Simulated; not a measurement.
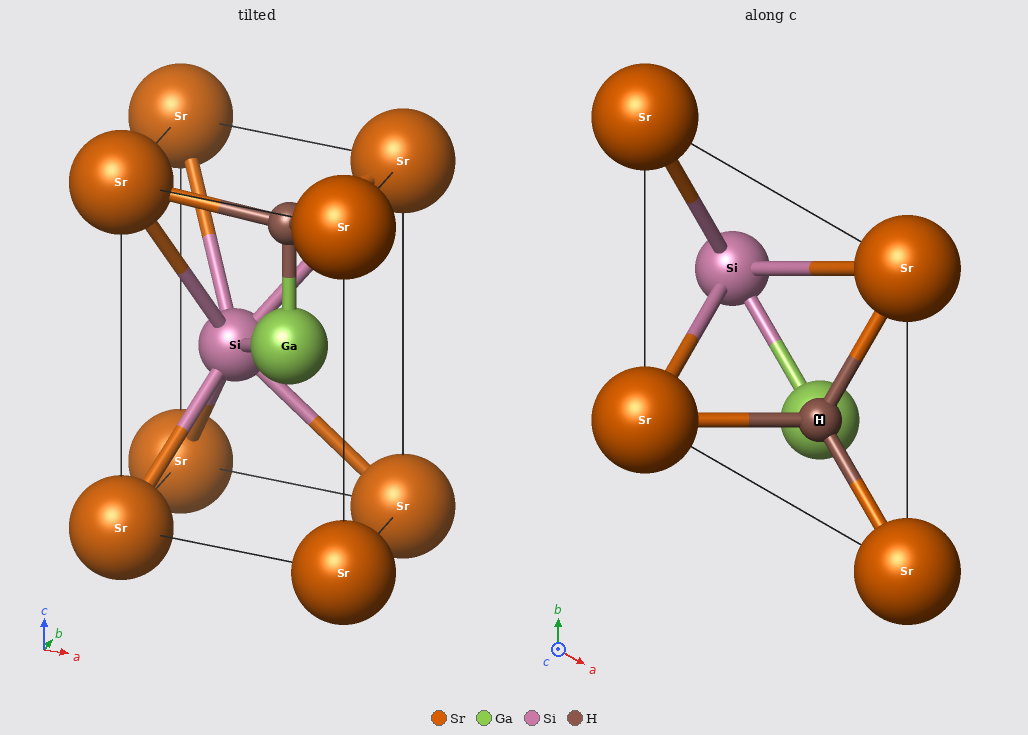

Ball-and-stick representation of a periodic structure, projected slightly off an axis and along the c axis. One conventional unit cell is outlined, and atoms on its boundary appear in each equivalent place.

Cell: a = 4.117 Å, b = 4.117 Å, c = 4.918 Å, α = 90.00°, β = 90.00°, γ = 120.00°.

**What is the chemical formula?**

SrGaSiH. The cell holds 1 Sr, 1 Ga, 1 Si, 1 H, counting shared atoms by their share.

**Give the space group.**

P3m1 (No. 156), with Sr on 1a, Ga on 1c, Si on 1b and H on 1c.

**What is the topology of the bonding, in broad terms?**

With all bonds counted the structure is a three-dimensional framework. Leaving out the bonds to Sr, what remains is GaSiH layers parallel to (001).

It goes back to a structure as deposited in the Crystallography Open Database. The cell was then strained or its atoms displaced on purpose. It went into a calculation with the program.

Run time: the run behind this (4 atoms in its input) took 7.7 s of wall time on one thread of Intel Xeon at 2.7 GHz, with a peak memory of 0.44 GiB. The host was shared, so the time is rough. The program was a development build.
